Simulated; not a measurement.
# Geometry relaxation, with input and output: Ga12CN12O2 (part 2 of 6)

Continued. System: Ga12CN12O2 (slab, 27 atoms in the cell). Method: DFT PBE+D3(BJ), scalar-relativistic, plane waves, PAW, no spin polarisation; cutoff 420 eV, 3×3×1 k-mesh, Gaussian smearing of 0.05 eV. The structure derives from an entry of the Crystallography Open Database. The input holds or restrains some coordinates. Forces given for the steps count only the free coordinates. It belongs to a series of runs on one base structure; here: 1 CO2 a cell, tilted, over a top N site.

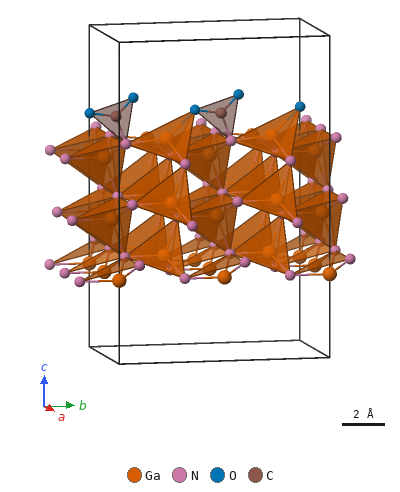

**Figure 1.** The geometry at step 39 of the log (polyhedral view of the 1 × 2 repeat of the cell, with the vacuum cut short, seen slightly off an axis; polyhedra are completed across the faces of the cell).

What the program printed, continued
```
relax step  28: F+E_penalty+E_count = -51397.39292267 eV  Δ(F+E_penalty+E_count) = -9.063e-2 eV  max|allowed force component| = 1.267e0 eV/Å  Δτ_max = 0.1928 Å  (6 SCF iters, dr2 threshold 1.00e-4 eV, accepted)
SCF 29 converged in 6 iterations: F = -51397.554435 eV  dr2 = 2.93e-5
relax step  29: F+E_penalty+E_count = -51397.55443461 eV  Δ(F+E_penalty+E_count) = -1.615e-1 eV  max|allowed force component| = 1.264e0 eV/Å  Δτ_max = 0.1524 Å  (6 SCF iters, dr2 threshold 1.00e-4 eV, accepted)
SCF 30 converged in 6 iterations: F = -51397.741260 eV  dr2 = 1.93e-5
relax step  30: F+E_penalty+E_count = -51397.74126002 eV  Δ(F+E_penalty+E_count) = -1.868e-1 eV  max|allowed force component| = 1.348e0 eV/Å  Δτ_max = 0.1355 Å  (6 SCF iters, dr2 threshold 1.00e-4 eV, accepted)
SCF 31 converged in 6 iterations: F = -51397.904445 eV  dr2 = 1.40e-5
relax step  31: F+E_penalty+E_count = -51397.90444535 eV  Δ(F+E_penalty+E_count) = -1.632e-1 eV  max|allowed force component| = 1.351e0 eV/Å  Δτ_max = 0.1148 Å  (6 SCF iters, dr2 threshold 1.00e-4 eV, accepted)
SCF 32 converged in 6 iterations: F = -51398.026750 eV  dr2 = 6.81e-6
relax step  32: F+E_penalty+E_count = -51398.02674968 eV  Δ(F+E_penalty+E_count) = -1.223e-1 eV  max|allowed force component| = 1.358e0 eV/Å  Δτ_max = 0.0861 Å  (6 SCF iters, dr2 threshold 1.00e-4 eV, accepted)
SCF 33 converged in 6 iterations: F = -51398.023957 eV  dr2 = 4.94e-5
relax step  33: F+E_penalty+E_count = -51398.02395728 eV  Δ(F+E_penalty+E_count) = +2.792e-3 eV  max|allowed force component| = 3.286e0 eV/Å  Δτ_max = 0.1946 Å  (6 SCF iters, dr2 threshold 1.00e-4 eV, rejected (line search))
SCF 34 converged in 9 iterations: F = -51398.185245 eV  dr2 = 5.27e-8
relax step  34: F+E_penalty+E_count = -51398.18524526 eV  Δ(F+E_penalty+E_count) = -1.585e-1 eV  max|allowed force component| = 6.467e-1 eV/Å  Δτ_max = 0.0962 Å  (9 SCF iters, accepted)
SCF 35 converged in 5 iterations: F = -51398.213119 eV  dr2 = 5.74e-5
relax step  35: F+E_penalty+E_count = -51398.21311873 eV  Δ(F+E_penalty+E_count) = -2.787e-2 eV  max|allowed force component| = 6.617e-1 eV/Å  Δτ_max = 0.1000 Å  (5 SCF iters, dr2 threshold 9.49e-5 eV, accepted)
SCF 36 converged in 6 iterations: F = -51398.222133 eV  dr2 = 9.79e-6
relax step  36: F+E_penalty+E_count = -51398.22213262 eV  Δ(F+E_penalty+E_count) = -9.014e-3 eV  max|allowed force component| = 4.195e-1 eV/Å  Δτ_max = 0.1500 Å  (6 SCF iters, dr2 threshold 9.93e-5 eV, accepted)
SCF 37 converged in 5 iterations: F = -51398.234268 eV  dr2 = 2.35e-5
relax step  37: F+E_penalty+E_count = -51398.23426789 eV  Δ(F+E_penalty+E_count) = -1.214e-2 eV  max|allowed force component| = 3.603e-1 eV/Å  Δτ_max = 0.0350 Å  (5 SCF iters, dr2 threshold 7.07e-5 eV, accepted)
SCF 38 converged in 5 iterations: F = -51398.238223 eV  dr2 = 2.69e-5
relax step  38: F+E_penalty+E_count = -51398.23822304 eV  Δ(F+E_penalty+E_count) = -3.955e-3 eV  max|allowed force component| = 1.112e-1 eV/Å  Δτ_max = 0.0780 Å  (5 SCF iters, dr2 threshold 5.22e-5 eV, accepted)
SCF 39 converged in 8 iterations: F = -51398.238167 eV  dr2 = 8.15e-9
relax step  39: F+E_penalty+E_count = -51398.23816661 eV  Δ(F+E_penalty+E_count) = +5.643e-5 eV  max|allowed force component| = 2.102e-1 eV/Å  Δτ_max = 0.0353 Å  (8 SCF iters, rejected (line search))
SCF 40 converged in 8 iterations: F = -51398.238240 eV  dr2 = 1.36e-8
relax step  40: F+E_penalty+E_count = -51398.23824035 eV  Δ(F+E_penalty+E_count) = -1.731e-5 eV  max|allowed force component| = 1.132e-1 eV/Å  Δτ_max = 0.0000 Å  (8 SCF iters, accepted)
SCF 41 converged in 7 iterations: F = -51398.238219 eV  dr2 = 7.55e-8
relax step  41: F+E_penalty+E_count = -51398.23821851 eV  Δ(F+E_penalty+E_count) = +2.184e-5 eV  max|allowed force component| = 2.126e-1 eV/Å  Δτ_max = 0.0404 Å  (7 SCF iters, rejected (line search))
SCF 42 converged in 7 iterations: F = -51398.239099 eV  dr2 = 2.88e-8
relax step  42: F+E_penalty+E_count = -51398.23909891 eV  Δ(F+E_penalty+E_count) = -8.586e-4 eV  max|allowed force component| = 3.298e-2 eV/Å  Δτ_max = 0.0198 Å  (7 SCF iters, accepted)
SCF 43 converged in 8 iterations: F = -51398.240300 eV  dr2 = 4.71e-8
relax step  43: F+E_penalty+E_count = -51398.24029972 eV  Δ(F+E_penalty+E_count) = -1.201e-3 eV  max|allowed force component| = 6.364e-2 eV/Å  Δτ_max = 0.0600 Å  (8 SCF iters, accepted)
SCF 44 converged in 8 iterations: F = -51398.243738 eV  dr2 = 6.91e-8
relax step  44: F+E_penalty+E_count = -51398.24373836 eV  Δ(F+E_penalty+E_count) = -3.439e-3 eV  max|allowed force component| = 1.006e-1 eV/Å  Δτ_max = 0.0749 Å  (8 SCF iters, accepted)
SCF 45 converged in 6 iterations: F = -51398.257124 eV  dr2 = 5.92e-6
relax step  45: F+E_penalty+E_count = -51398.25712403 eV  Δ(F+E_penalty+E_count) = -1.339e-2 eV  max|allowed force component| = 2.612e-1 eV/Å  Δτ_max = 0.1335 Å  (6 SCF iters, dr2 threshold 1.01e-5 eV, accepted)
SCF 46 converged in 6 iterations: F = -51398.287595 eV  dr2 = 7.86e-6
relax step  46: F+E_penalty+E_count = -51398.28759525 eV  Δ(F+E_penalty+E_count) = -3.047e-2 eV  max|allowed force component| = 4.200e-1 eV/Å  Δτ_max = 0.1538 Å  (6 SCF iters, dr2 threshold 6.82e-5 eV, accepted)
SCF 47 converged in 5 iterations: F = -51398.308083 eV  dr2 = 4.29e-5
relax step  47: F+E_penalty+E_count = -51398.30808300 eV  Δ(F+E_penalty+E_count) = -2.049e-2 eV  max|allowed force component| = 1.399e-1 eV/Å  Δτ_max = 0.0914 Å  (5 SCF iters, dr2 threshold 1.00e-4 eV, accepted)
SCF 48 converged in 7 iterations: F = -51398.305945 eV  dr2 = 5.24e-7
relax step  48: F+E_penalty+E_count = -51398.30594546 eV  Δ(F+E_penalty+E_count) = +2.138e-3 eV  max|allowed force component| = 4.756e-1 eV/Å  Δτ_max = 0.1195 Å  (7 SCF iters, dr2 threshold 2.17e-6 eV, rejected (line search))
SCF iter   1: F=—  HF=-51398.327184 eV  |F-HF|=—  |Δ(HF+E_count)|=         —  Δρ=3.46e-3  dr2=4.39e-2  ethr=1.72e-4  p=-0.329 e·Å  D=-6.74e-2 V/Å  ΔV_dip=1.79 eV  dr2_dipole=4.50e-4  V_vac-E_F(+/−)=6.47/4.68 eV  ⟨swp⟩=3.2  Hψ=1706  notcnv=0  defer=110
efield: sawtooth ramp at fractional position 0.9849 (handed on by an earlier solve), width 0.0400; the density the first Hamiltonian is built on has a dipole p = -0.329 e·Å; the dipole correction subtracts the counter field D = -6.74e-2 V/Å, which shifts the + side's vacuum level by +1.79 eV against the − side's; the planar-averaged density in the ramp window peaks in size at 9.3e-6 e/Å³
preconditioner: auto → Resta (q_TF=auto, 2.183 Å⁻¹)  ε∞=2.5  [insulator: Δε(μ)=0.775 eV  Ē_g=15.799 eV  σ=0.050 eV  W_gap=1.00  n_scr=152 (ndim 8)  ℏωp=19.0 eV  f_vac=0.621  D(μ)=0.00/eV (n_scr^D=0)  ε∞_Penn≈2.5  vacuum switching on, ρ_ref=1.8e-2 e/Å³]
SCF iter   2: F=—  HF=-51398.317034 eV  |F-HF|=—  |Δ(HF+E_count)|=   1.02e-2  Δρ=1.64e-3  dr2=8.25e-3  ethr=1.89e-5  p=-0.347 e·Å  D=-7.10e-2 V/Å  ΔV_dip=1.88 eV  dr2_dipole=9.67e-5  V_vac-E_F(+/−)=6.56/4.68 eV  ⟨swp⟩=2.0  Hψ=1400  notcnv=0  defer=111
SCF iter   3: F=—  HF=-51398.316414 eV  |F-HF|=—  |Δ(HF+E_count)|=   6.20e-4  Δρ=6.97e-4  dr2=4.10e-3  ethr=3.55e-6  p=-0.333 e·Å  D=-6.83e-2 V/Å  ΔV_dip=1.81 eV  dr2_dipole=4.19e-4  V_vac-E_F(+/−)=6.50/4.69 eV  ⟨swp⟩=2.8  Hψ=1239  notcnv=0  defer=111
SCF iter   4: F=—  HF=-51398.315661 eV  |F-HF|=—  |Δ(HF+E_count)|=   7.53e-4  Δρ=1.78e-4  dr2=1.44e-4  ethr=1.77e-6  p=-0.344 e·Å  D=-7.04e-2 V/Å  ΔV_dip=1.87 eV  dr2_dipole=5.15e-6  V_vac-E_F(+/−)=6.55/4.68 eV  ⟨swp⟩=2.8  Hψ=1181  notcnv=0  defer=111
SCF iter   5: F=—  HF=-51398.315657 eV  |F-HF|=—  |Δ(HF+E_count)|=   3.44e-6  Δρ=6.51e-5  dr2=3.06e-5  ethr=6.20e-8  p=-0.343 e·Å  D=-7.02e-2 V/Å  ΔV_dip=1.86 eV  dr2_dipole=4.09e-7  V_vac-E_F(+/−)=6.55/4.68 eV  ⟨swp⟩=3.0  Hψ=1202  notcnv=0  defer=111
SCF iter   6: F=—  HF=-51398.315676 eV  |F-HF|=—  |Δ(HF+E_count)|=   1.85e-5  Δρ=2.54e-5  dr2=4.74e-6  ethr=1.32e-8  p=-0.343 e·Å  D=-7.02e-2 V/Å  ΔV_dip=1.86 eV  dr2_dipole=1.06e-7  V_vac-E_F(+/−)=6.55/4.68 eV  ⟨swp⟩=2.4  Hψ=1232  notcnv=0  defer=111
SCF iter   7: F=—  HF=-51398.315676 eV  |F-HF|=—  |Δ(HF+E_count)|=   5.33e-8  Δρ=9.02e-6  dr2=4.98e-7  ethr=2.04e-9  p=-0.343 e·Å  D=-7.02e-2 V/Å  ΔV_dip=1.86 eV  dr2_dipole=2.93e-9  V_vac-E_F(+/−)=6.55/4.68 eV  ⟨swp⟩=3.0  Hψ=1191  notcnv=0  defer=111
SCF iter   8: F=-51398.315676 eV  HF=-51398.315676 eV  |F-HF|=4.63e-9  |Δ(HF+E_count)|=   1.11e-7  Δρ=4.14e-6  dr2=9.25e-8  ethr=4.31e-11  p=-0.343 e·Å  D=-7.02e-2 V/Å  ΔV_dip=1.86 eV  dr2_dipole=3.41e-10  V_vac-E_F(+/−)=6.55/4.68 eV  ⟨swp⟩=23.2  Hψ=6931  notcnv=0
SCF 49 converged in 8 iterations: F = -51398.315676 eV  dr2 = 9.25e-8
relax step  49: F+E_penalty+E_count = -51398.31567599 eV  Δ(F+E_penalty+E_count) = -7.593e-3 eV  max|allowed force component| = 3.637e-2 eV/Å  Δτ_max = 0.0597 Å  (8 SCF iters, accepted)
```

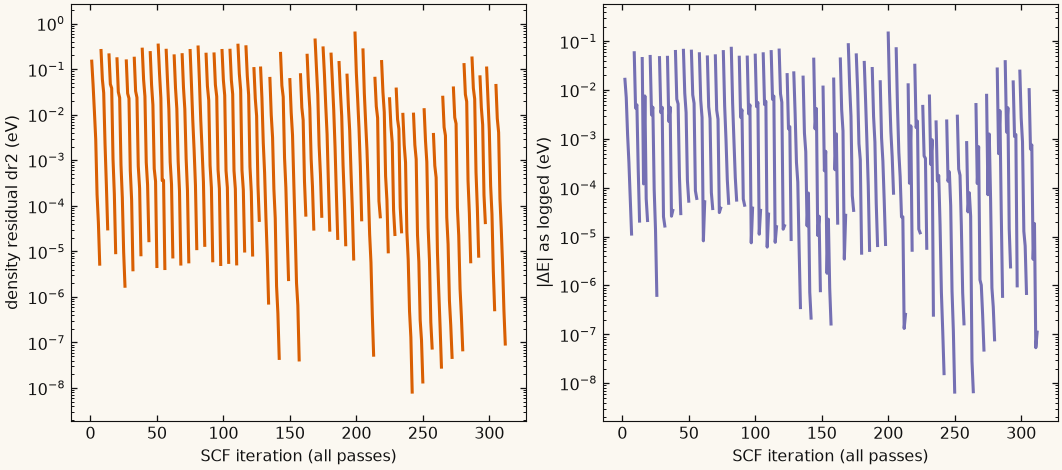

**Figure 2.** Convergence of the self-consistent field: density residual dr2 and size of the energy change against the SCF iteration. The dotted lines part the SCF passes of the relaxation: geometry steps, rejected trials and re-solves on a re-selected basis. The 49 passes take 5 to 9 iterations each, 312 in all.

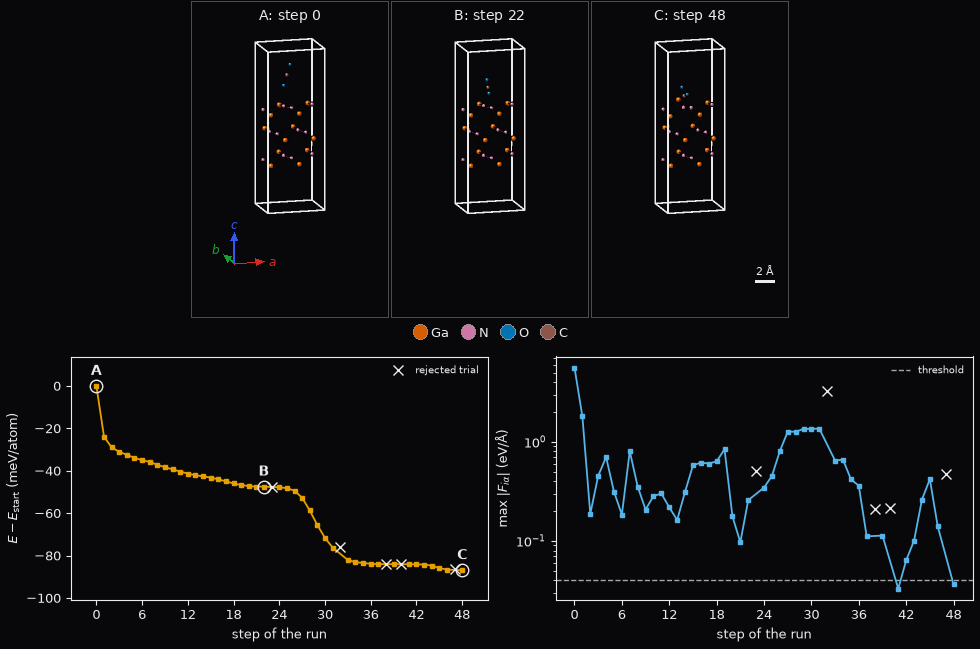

**Figure 3.** Frames of the restrained relaxation (ball-and-stick view of the cell of the calculation, with the vacuum cut short (origin shifted), seen slightly off an axis) above the curves, on which the letters mark them (the first geometry is step 0 here and step 1 in the log).

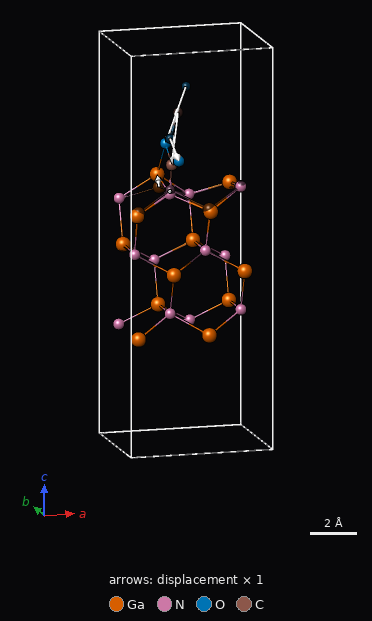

**Figure 4.** Start (faint) and end (solid) with the displacements as white arrows, at true length (ball-and-stick view of the cell of the calculation, with the vacuum cut short (origin shifted), seen slightly off an axis). The energy falls by 86.9 meV per atom in 48 geometry steps. The largest force component goes from 5.6 to 0.036 eV/Å. The line search rejected the trial steps at points 23, 32, 38, 40, 47 (counted from 0) and went back. The atom that moves furthest is O27 (2.64 Å). Largest moves by element: O 2.64 Å, C 2.31 Å, Ga 0.60 Å, N 0.22 Å. The cell doesn't change. Among the contacts that change: Ga22–O27 4.796 → 2.084 Å, Ga22–O25 4.242 → 2.121 Å, N24–C26 3.387 → 1.403 Å, Ga22–N24 1.825 → 2.104 Å. New bonds form: Ga22–O25 (4.24 → 2.12 Å), Ga22–O27 (4.80 → 2.08 Å), N24–C26 (3.39 → 1.40 Å). Among the angles that change: O25–C26–O27 180.0° → 126.7°, N20–Ga22–N24 118.5° → 97.5°, N19–Ga22–N24 118.5° → 97.8°. (Atoms are counted from 1 in the order of the input.)

```
WARN: The output density's exchange-correlation potential varies sharply where the density is thin. Do not read a vacuum level from v_tot or v_xc, or from such a field of the output density. On a cell that repeats whose density bears no net charge and no dipole along the vacuum's axis use v_es (v_loc + v_h of the components); under efield.dipole_correction with no amplitude use v_es + v_field, which holds any external_charges[].barrier, or the levels of the report's work_function block, which leave it out; under a non-zero efield.amplitude the vacuum is tilted and has no level; on a cell that repeats and bears such a dipole with no correction it is tilted too, and efield.dipole_correction with no amplitude gives each side of its ramp a level where efield: is served; in a cell that repeats whose density bears a net charge (total_charge, or a fill off its count) it is curved and has none; of a slab under crystal.periodic whose density bears no net charge use v_es, which has a level on each side, short of where the two are joined; of another it falls or rises all the way out and has none; of a slab beside external_charges read slab_vacuum_level instead, which it has where they leave it neutral. The grid or the basis barely resolves most such structure, and the values can differ between equally converged runs; as a rule a tighter scf.convergence.dr2_threshold does not remove it. Where the density itself ripples (under the LDA too) a higher basis.ecutwfc lessens it. The files hold the spikes' plane waves up to the density's cutoff. Files: v_tot_of_output_density and the like, and their columns of v_z.tsv (output.write_potential); v_xc_of_output_density and the like, and their columns of v_comp_z.tsv (output.write_potential_components). Measured: with its Gaussian average of σ = 0.25 Å subtracted twice, the exchange-correlation potential is over 0.1 eV at 81 of the grid points where the equally averaged density (valence and model cores) is under 1e-3 e/Å³, and 0.324 eV at the most among them, at an averaged density of 5.0e-7 e/Å³. The input density's (outcome.potential() and, of a run that writes arrays, v_tot and v_xc) is over 0.1 eV, so measured, at 24 points of its own thin density, 0.155 eV at the most. See output.write_potential in the manual, Limitations
SCF converged after 8 iterations
Free energy (F): -51398.315676 eV
Harris-Foulkes:  -51398.315676 eV  (|F-HF|=4.63e-9)
Internal energy: -51398.315676 eV  (E = F + TS)
E sigma→0 (E₀):  -51398.315676 eV
Fermi energy:    -0.386331 eV
Dipole field:    D = -0.070187 V/Å  (p = -0.342761 e·Å, saw-weighted, corrected)
Work function:   Φ+ = 6.5472 eV   Φ− = 4.6846 eV
Levels:          The Fermi level and band energies are counted from a zero that moves with the ramp; work functions are not
--- Per-component energies (eV) ---
  E_band       = -2564.567795
  E_kinetic    = 3387.664911
  E_local      = -313434.485269  (includes V_loc(G=0)·N_el)
  E_nonlocal   = 5813.715834
  E_hartree    = 154432.235988
  E_xc         = -1731.626197
  E_vxc        = -1843.945602  (∫ρ·V_xc dr)
  E_paw        = -25856.066753  (= ΣΔE_a)
  E_vpaw       = -5321.938536  (= ΣTr[D̂ρ^β])
  E_aug_tail   = 0.005183  (compensation charges beyond the density's cutoff)
  E_efield     = 0.012029  (sawtooth field / dipole correction)
  E_vefield    = -30.073735  (∫n·V_field dr)
  E_ewald      = 125995.073829
  E_disp       = -4.845231  (pairwise vdW)
  E_smearing   = -0.000000  (= −TS)
  E_closure    = -0.000000  (closes the sum)
  Σ components = -51398.315676   (vs F -51398.315676, Δ=0.00e0)
--- Forces (eV/Å), atoms counted from 1 ---
  atom   1  Ga    -0.00433673    -2.01393164     1.48820134
  atom   2  Ga     0.00433309    -2.01364363     1.48841552
  atom   3  N      0.00209820     0.68909211     0.36156713
  atom   4  N     -0.00185222     0.68899859     0.36216088
  atom   5  Ga    -0.00070759     1.08991353    -1.55235765
  atom   6  Ga     0.00122238     1.08180422    -1.50714012
  atom   7  N     -0.00041313     0.50908374    -1.18056588
  atom   8  N      0.00050664     0.51347893    -1.19262330
  atom   9  Ga    -0.00610573    -0.40957239     0.06023809
  atom  10  Ga     0.00624872    -0.36325155    -0.05225508
  atom  11  N     -0.00201281     0.15565521     0.70443510
  atom  12  N      0.00795784     0.06180562     1.03484099
  atom  13  Ga     0.00107354    -0.00727844    -0.01007720
  atom  14  Ga    -0.00032842    -0.00441986    -0.01013441
  atom  15  N      0.00304364     0.00230337    -0.00401846
  atom  16  N     -0.00197133     0.00093564     0.00011145
  atom  17  Ga    -0.01780948     0.01240063     0.00883415
  atom  18  Ga     0.00920059     0.01547345     0.00741466
  atom  19  N      0.00373753     0.00209214     0.00287943
  atom  20  N     -0.00346518     0.00595662     0.00334153
  atom  21  Ga    -0.00096882    -0.01767627     0.00886664
  atom  22  Ga     0.00200229    -0.02041759     0.02714370
  atom  23  N      0.00171514     0.00033837    -0.00684007
  atom  24  N      0.02938226    -0.00740877    -0.03522829
  atom  25  O      0.01586279     0.00052456     0.03191508
  atom  26  C     -0.03636546     0.01792292    -0.01231166
  atom  27  O     -0.01205470     0.00992727    -0.02675732
  max |Σ_I F_I| component: 1.07e-4 eV/Å
--- Band table (eV; the first three rows and the last of 5) ---
```

Cost: the PBE+D3(BJ) relaxation behind this (27 atoms in its input) needed 15 min of wall time on 4 threads of AMD EPYC 9R14 (Zen 4), with a peak memory of 2.8 GiB. Launch command: `dft run input.yaml --threads 4 --pin off --max-ram 12288MiB --backend cpu --events-out ev --progress --plain --runs-dir out`. The host was shared with other jobs. The program was a development build.
